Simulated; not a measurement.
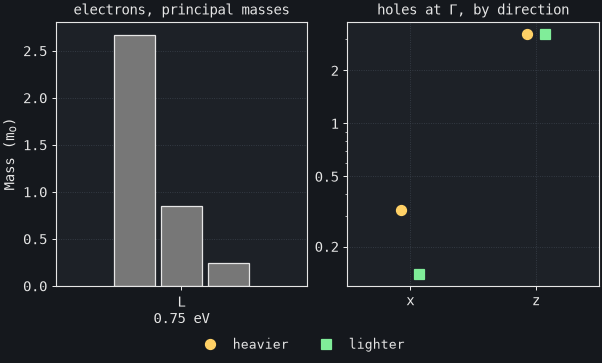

Effective masses at the band extrema of CdI2-type ZrSe₂, space group P-3m1, 3 atoms in the cell, in a cell relaxed beforehand (a = 3.809 Å, c = 6.417 Å (hexagonal axes)), in units of the free-electron mass, from finite differences of the levels. Left, the three principal masses of each conduction valley, with its energy above the valence top; right, the masses of the bands that meet at the valence top.

r2SCAN, built-in PAW set, no spin polarisation, no spin-orbit coupling, 6×6×4 k mesh, 500 eV cutoff, fixed occupations.

**What are the masses of the lowest valley?**

It lies at L, 0.75 eV above the valence top, with principal masses 2.67, 0.848 and 0.249. Its 3 equivalent valleys give a density-of-states mass N^(2/3) (m1 m2 m3)^(1/3) = 1.72.

**How do the hole masses depend on direction?**

Along x (in the plane) 0.323 and 0.14; along z (along c) 3.22 and 3.22.

Not shown: a further valence band at Γ, 0.122 eV under the top.

Spin-orbit coupling is left out, which matters for Se. The PAW data sets were made with another functional. LDA, GGA and most meta-GGA functionals understate gaps. Without spin-orbit coupling the bands that meet at the top aren't the heavy and light holes of experiment. An understated gap makes light masses too light.

Run time: the run behind this (3 atoms in its input) needed 15 s (wall time) on one thread of Arm Neoverse V1, with a peak memory of 0.47 GiB. Command: `dft run input.yaml --threads 1 --pin off --max-ram 3072MiB --backend cpu --events-out ev --progress --plain --runs-dir out`. The host was shared, and the program was a development build.
